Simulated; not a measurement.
```yaml
crystal:
  lattice:
    - [5.08032, 0.00000, 0.00000]
    - [0.00000, 5.16487, 0.00000]
    - [0.00000, 0.00000, 4.89088]
  atoms:
    - { symbol: Hf, position: [0.27741, 0.28180, 0.72793] }
    - { symbol: Hf, position: [0.77741, 0.21820, 0.27207] }
    - { symbol: Hf, position: [0.72259, 0.71820, 0.72793] }
    - { symbol: Hf, position: [0.22259, 0.78180, 0.27207] }
    - { symbol: O, position: [0.50000, 0.50000, 0.42438] }
    - { symbol: O, position: [0.00000, 0.00000, 0.57562] }
    - { symbol: O, position: [0.50000, 0.00000, 0.51095] }
    - { symbol: O, position: [0.00000, 0.50000, 0.48905] }
    - { symbol: O, position: [0.31318, 0.66365, 0.89547] }
    - { symbol: O, position: [0.81318, 0.83635, 0.10453] }
    - { symbol: O, position: [0.68682, 0.33635, 0.89547] }
    - { symbol: O, position: [0.18682, 0.16365, 0.10453] }
```

Space group P2_12_12; the calculation finds a residual pressure of about 10 GPa at this fixed cell. This isn't the usual form at ambient conditions. The cell comes from a database of computed structures, not from a measurement.

Method: DFT PBE, scalar-relativistic, plane waves, PAW.

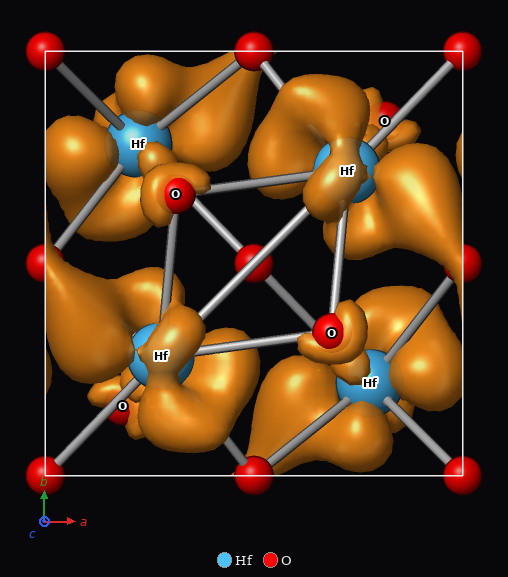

HfO2. Density of the Kohn–Sham states from +3.8 to +4.5 eV about the valence-band maximum (the bottom of the conduction band), scaled to one electron a cell: orange surface at 0.02 1/Å³, in the conventional cell seen along the c axis.

The plotted fields are those of the smooth pseudo-waves, so they aren't physical inside the PAW spheres.

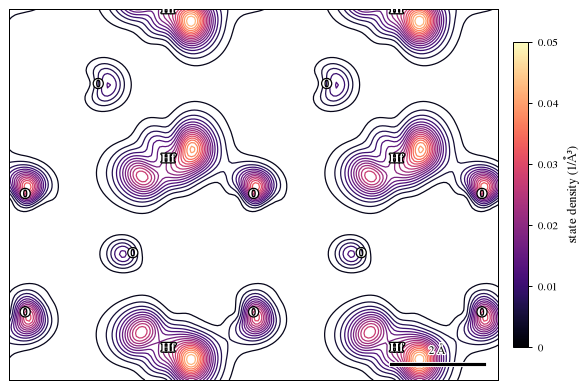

Second picture: a map on the (11̄0) plane of the conventional cell.

**Describe these states.**

Projected on a minimal set of atomic orbitals (Löwdin), they are Hf 5d (85 %).
- In space (atomic cells sized by Bader volumes) the density divides as Hf about 55 % and O about 45 %. The two measures disagree here: the projection uses a minimal set of atomic orbitals, while the spatial cells share out diffuse density by volume.
- It nearly vanishes midway along the shortest Hf–Hf contact.

Cost: of two timed runs behind this (inputs of 12 atoms), the shorter took 46 s of wall time and the longer 2.1 min, on 2 threads of Intel Xeon Platinum 8259CL (Skylake/Cascade Lake). Launch command: `dft run input.yaml --threads 2 --pin off --max-ram 4096MiB --backend cpu --events-out ev --progress --plain --runs-dir out`. The hosts were shared with other jobs. The program was a development build.
